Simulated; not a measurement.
```
CELL_PARAMETERS angstrom
4.54872 -4.54872 0.00000
0.00000 4.54872 -4.54872
4.28879 4.28879 4.28879
ATOMIC_POSITIONS crystal
Cu 0.00000 0.00000 0.00000
Cu 0.66667 0.33333 0.33333
Cu 0.33333 0.66667 0.66667
Cu 0.00000 0.50000 0.00000
Cu 0.66667 0.83333 0.33333
Cu 0.33333 0.16667 0.66667
Cu 0.50000 0.00000 0.00000
Cu 0.16667 0.33333 0.33333
Cu 0.83333 0.66667 0.66667
Cu 0.50000 0.50000 0.00000
Cu 0.16667 0.83333 0.33333
Cu 0.83333 0.16667 0.66667
O 0.66667 0.33333 0.08333
O 0.33333 0.66667 0.41667
O 0.00000 0.00000 0.75000
O 0.00000 0.00000 0.25000
O 0.66667 0.33333 0.58333
O 0.33333 0.66667 0.91667
```

Space group R-3m; a point of a scan over the structure, not its minimum; changed on purpose from its base cell (equal engineering shear yz, xz and xy -0.0400, equal normal strain along x, y and z +0.0300); not relaxed (largest force 0.7 eV/Å); computed pressure about −7 GPa in this cell; computed without spin polarisation; Hubbard U of 4 eV on Cu d only; PAW files of the earlier set (soft_1).

Theory: DFT PBE+U, scalar-relativistic, plane waves, PAW.

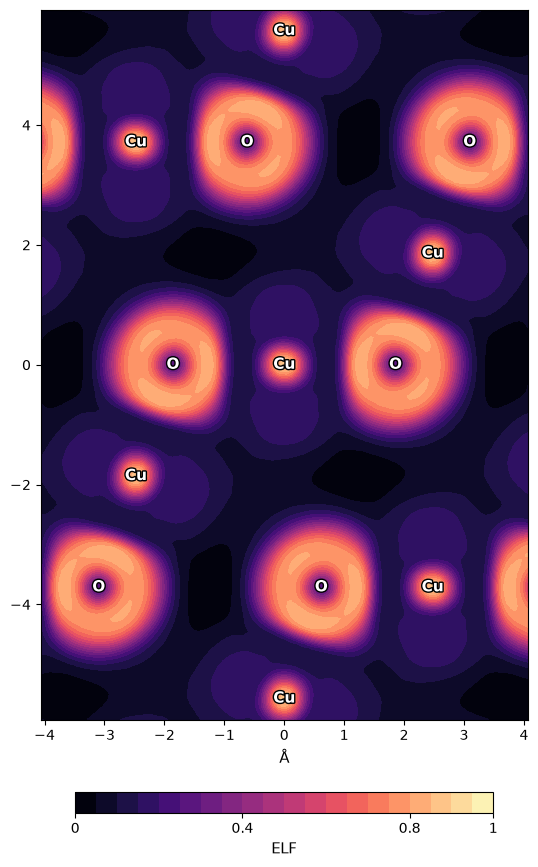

Cu₂O. Electron localisation function on the (110) plane of the conventional cell.

Core electrons are frozen (PAW), and the valence fields are smoothed inside the atomic spheres.

Q: Describe what can be read from this map.

A:
- Atoms in the plane: Cu and O.
- Cu–O (1.86 Å): the ELF peaks at about 0.85 in the valence shell of O, 0.6 Å from its nucleus, and is about 0.25 at the midpoint: no localised pair shows between them.
- Cu–O (1.96 Å): the ELF peaks at about 0.85 in the valence shell of O, 0.6 Å from its nucleus, and is about 0.20 at the midpoint; no shared electron pair shows on this line.
- The features right at Cu lie inside the PAW spheres, where the map follows smoothed inner orbitals and isn't to be read closely.

Q: Does the calculation give a band gap?

A: It is gapped, with a Kohn–Sham gap of 0.51 eV at the computed k-points, an upper bound to the gap of this method.

The PBE+U single point behind this (6 atoms in its input) took 25 s of wall time on 2 threads of Arm Neoverse N1, with a peak memory of 0.54 GiB. The command was `dft run input.yaml --threads 2 --pin off --max-ram 4096MiB --backend cpu --events-out ev --progress --plain --runs-dir out`. The host was shared with other jobs. The program was a development build.
